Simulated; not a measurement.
## Energy of Mg$_{2}$Ge along an even scaling of the cell

System: Mg$_{2}$Ge (3 atoms in the cell).
Method: DFT, r2SCAN, PAW with the program's default frozen-core files, scalar-relativistic; levels at fixed fractional wave vectors of a strained or displaced cell, no spin polarisation.

The 7 runs differ only in the geometry, by an even scaling of the cell at fixed fractional positions. The structure derives from an entry of the Crystallography Open Database.

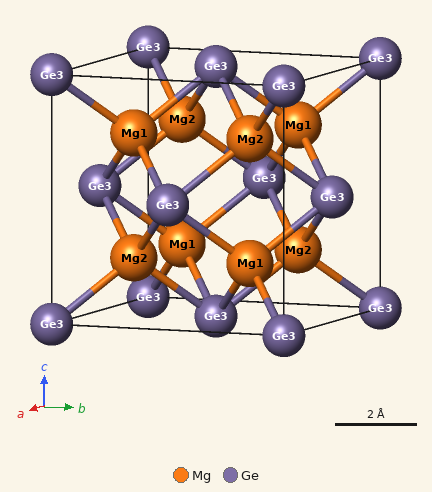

Figure 1. The structure of run 4 (ball-and-stick view of the cell 4 times as large as that of the calculation, set on its symmetry axes, seen slightly off an axis; atoms are numbered from 1 in the order of the input).

**Input of run 4**
```yaml
crystal:
  lattice:
    - [3.11693780394, 3.11693780394, 0.0]
    - [-3.11693780394, 3.11693780394, 0.0]
    - [0.0, 3.11693780394, 3.11693780394]
  atoms:
    - { symbol: Mg, position: [0.25, 0.75, 0.5] }
    - { symbol: Mg, position: [0.75, 0.25, 0.5] }
    - { symbol: Ge, position: [0.0, 0.0, 0.0] }
kpoints:
  mp_grid: { grid: [6, 6, 6] }
scf:
  occupations: { method: fixed }
  convergence: { dr2_threshold: 1.0e-10 }
hamiltonian:
  xc: r2scan
  pseudopotentials: { kind: paw }
output:
  forces: true
  stress: true
  eigenstates:
    kpoints:
      - [0.0, 0.0, 0.0]
      - [-0.5, 0.5, 0.0]
      - [-0.5, -0.5, -0.5]
      - [0.0, 0.0, -0.5]
      - [0.0, -0.5, -0.5]
      - [0.0, 0.5, 0.0]
      - [-0.5, 0.0, 0.0]
      - [-0.5, 0.0, -0.5]
  eigenvalues: true
```

Command:
```bash
dft run input.yaml --threads 1 --pin off --max-ram 3072MiB --backend cpu --events-out ev --progress --plain --runs-dir out
```

Lattice vectors (Å) and fractional positions of run 4:
```
   3.116938    3.116938    0.000000
  -3.116938    3.116938    0.000000
   0.000000    3.116938    3.116938
Mg  0.250000  0.750000  0.500000
Mg  0.750000  0.250000  0.500000
Ge  0.000000  0.000000  0.000000
```

Run 2 differs from it as follows:
```diff
-    - [3.11693780394, 3.11693780394, 0.0]
-    - [-3.11693780394, 3.11693780394, 0.0]
-    - [0.0, 3.11693780394, 3.11693780394]
+    - [3.04193790669, 3.04193790669, 0.0]
+    - [-3.04193790669, 3.04193790669, 0.0]
+    - [0.0, 3.04193790669, 3.04193790669]
```

**Results, with one run withheld**

```tsv
run	volume per atom (Å³)	free energy per atom, from the lowest run given (meV)	pressure (GPa)	gap on the mesh (eV)
1	17.865	145.69	15.00	0.26
2	18.765	?	?	?
3	19.423	41.37	6.96	0.34
4	20.188	15.45	3.99	0.38
5	20.804	4.10	1.96	0.41
6	21.509	0.00	−0.03	0.43
7	22.350	5.57	−2.02	0.46
```

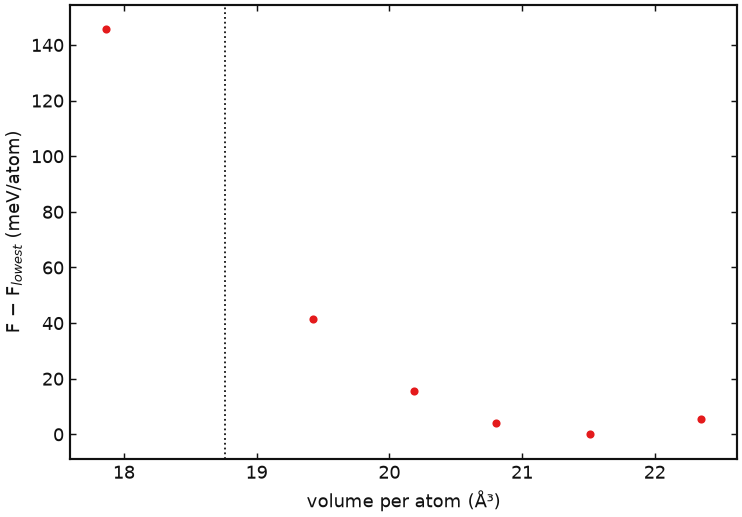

Figure 2. Free energy per atom of the runs given; the dotted line marks run 2.

Estimate the energy of run 2 from the others.

A cubic polynomial in V^(−2/3) (the Birch–Murnaghan form), fitted to the 6 runs given, misses them by at most 0.01 meV per atom. With x = V^(−2/3) − 0.13452 Å⁻², it reads F = 13.514 + 5229.4 x + 5.0547e+05 x² − 44093 x³ (meV per atom). At run 2 it gives 76.01 meV per atom, and the run itself gives 75.99. The slope of the fit gives a pressure −dF/dV of 9.99 GPa there, and the run prints 9.99 GPa. The fit has its minimum at 21.495 Å³ per atom, where V d²F/dV² gives 56.1 GPa: the bulk modulus at this level, since symmetry fixes the shape and the positions. The gap on the mesh goes, without turning, from 0.26 eV in run 1 to 0.46 eV in run 7; run 2 has 0.31 eV. These are gaps of this functional on this mesh, which can miss the band edges; they aren't the measured gap.

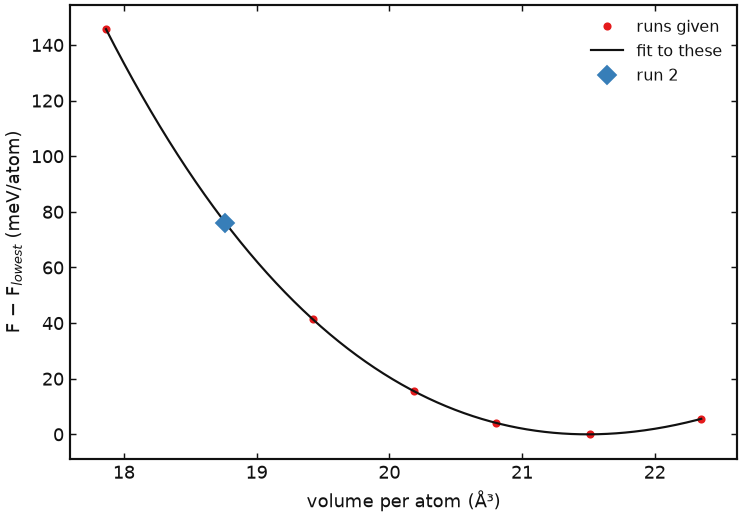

Figure 3. The fit and the withheld run.

**Output, shortened to warnings, some set-up lines, iterations and results (run 2)**
```
Basis set: ecut = 500 eV, 1459 PW (Γ), exchange–correlation on 128×128×128 points (64 copies of the dense FFT grid, shifted against one another)
Symmetry: 48 space group operations
k-points: 16 of 216
Initial density: superposition of atomic densities (neutral atoms: chi_scale 0, normalization atom), corrected by the library's trained network
[...]
SCF iter   1: F=—  HF=-8156.490131 eV  |F-HF|=—  |Δ(HF+E_count)|=         —  Δρ=6.92e-3  dr2=1.07e-2  dr2_τ=7.40e-3  ethr=1.77e-3  ⟨swp⟩=4.9  Hψ=1442  notcnv=0  defer=26
SCF iter   2: F=—  HF=-8156.528302 eV  |F-HF|=—  |Δ(HF+E_count)|=   3.82e-2  Δρ=2.15e-3  dr2=1.23e-3  dr2_τ=6.22e-5  ethr=3.15e-5  ⟨swp⟩=2.9  Hψ=801  notcnv=0  defer=28
SCF iter   3: F=—  HF=-8156.528707 eV  |F-HF|=—  |Δ(HF+E_count)|=   4.05e-4  Δρ=6.41e-4  dr2=1.67e-4  dr2_τ=5.70e-6  ethr=3.62e-6  ⟨swp⟩=2.0  Hψ=645  notcnv=0  defer=27
SCF iter   4: F=—  HF=-8156.528771 eV  |F-HF|=—  |Δ(HF+E_count)|=   6.38e-5  Δρ=1.72e-4  dr2=1.36e-5  dr2_τ=2.63e-7  ethr=4.91e-7  ⟨swp⟩=2.0  Hψ=517  notcnv=0  defer=27
SCF iter   5: F=—  HF=-8156.528771 eV  |F-HF|=—  |Δ(HF+E_count)|=   3.23e-8  Δρ=4.73e-5  dr2=7.70e-7  dr2_τ=1.07e-8  ethr=4.00e-8  ⟨swp⟩=2.0  Hψ=480  notcnv=0  defer=4
SCF iter   6: F=—  HF=-8156.528774 eV  |F-HF|=—  |Δ(HF+E_count)|=   2.98e-6  Δρ=6.90e-6  dr2=1.01e-8  dr2_τ=5.39e-10  ethr=2.26e-9  ⟨swp⟩=2.0  Hψ=608  notcnv=0  defer=2
SCF iter   7: F=—  HF=-8156.528774 eV  |F-HF|=—  |Δ(HF+E_count)|=   2.50e-8  Δρ=9.97e-7  dr2=1.94e-10  dr2_τ=3.10e-11  ethr=2.98e-11  ⟨swp⟩=2.0  Hψ=608  notcnv=0  defer=2
SCF iter   8: F=-8156.528774 eV  HF=-8156.528774 eV  |F-HF|=2.73e-12  |Δ(HF+E_count)|=  1.54e-10  Δρ=1.11e-7  dr2=3.37e-12  dr2_τ=1.89e-13  ethr=1.00e-12  ⟨swp⟩=6.1  Hψ=1502  …
SCF 1 converged in 8 iterations: F = -8156.528774 eV  dr2 = 3.37e-12
NSCF: frozen V_eff on 8 k-points
SCF converged after 8 iterations
Free energy (F): -8156.528774 eV
Harris-Foulkes:  -8156.528774 eV  (|F-HF|=2.73e-12)
Internal energy: -8156.528774 eV  (E = F + TS)
E sigma→0 (E₀):  -8156.528774 eV
Fermi energy:    8.214021 eV
--- Per-component energies (eV) ---
  E_band       = -836.036094
  E_kinetic    = 267.109870
  E_local      = -5525.779221  (includes V_loc(G=0)·N_el)
  E_nonlocal   = 611.739863
  E_hartree    = 2181.729388
  E_xc         = -126.354650
  E_vxc        = -150.559695  (∫ρ·V_xc dr)
  E_paw        = -2625.817331  (= ΣΔE_a)
  E_vpaw       = -410.989876  (= ΣTr[D̂ρ^β])
  E_aug_tail   = 0.000017  (compensation charges beyond the density's cutoff)
  E_vtau       = 8.984198  (kinetic-family band-sum trace: ∫τ·v_τ [+ j·A + Jᵃ·Aᵃ] dr)
  E_ewald      = -2938.018527
  E_core_change = -1.138182  (= ΣΔE_core)
  E_smearing   = -0.000000  (= −TS)
  E_closure    = 0.000000  (closes the sum)
  Σ components = -8156.528774   (vs F -8156.528774, Δ=0.00e0)
--- Forces (eV/Å), atoms counted from 1 ---
  atom   1  Mg     0.00000000    -0.00000000    -0.00000000
  atom   2  Mg    -0.00000000    -0.00000000     0.00000000
  atom   3  Ge     0.00000000     0.00000000    -0.00000000
  max |Σ_I F_I| component: 6.94e-18 eV/Å
--- Stress (GPa, compression-positive) ---
        9.988755       0.000000      -0.000000
        0.000000       9.988755      -0.000000
       -0.000000      -0.000000       9.988755
  P = ⅓ Tr σ = 9.9888 GPa (99.888 kbar)
```

Cost: 7 timed runs behind this (inputs of 3 atoms) took 3.1 to 4 s of wall time each (median 3.4 s), on one thread of Intel Xeon 6975P-C (Granite Rapids). The hosts were shared, and the program was a development build.
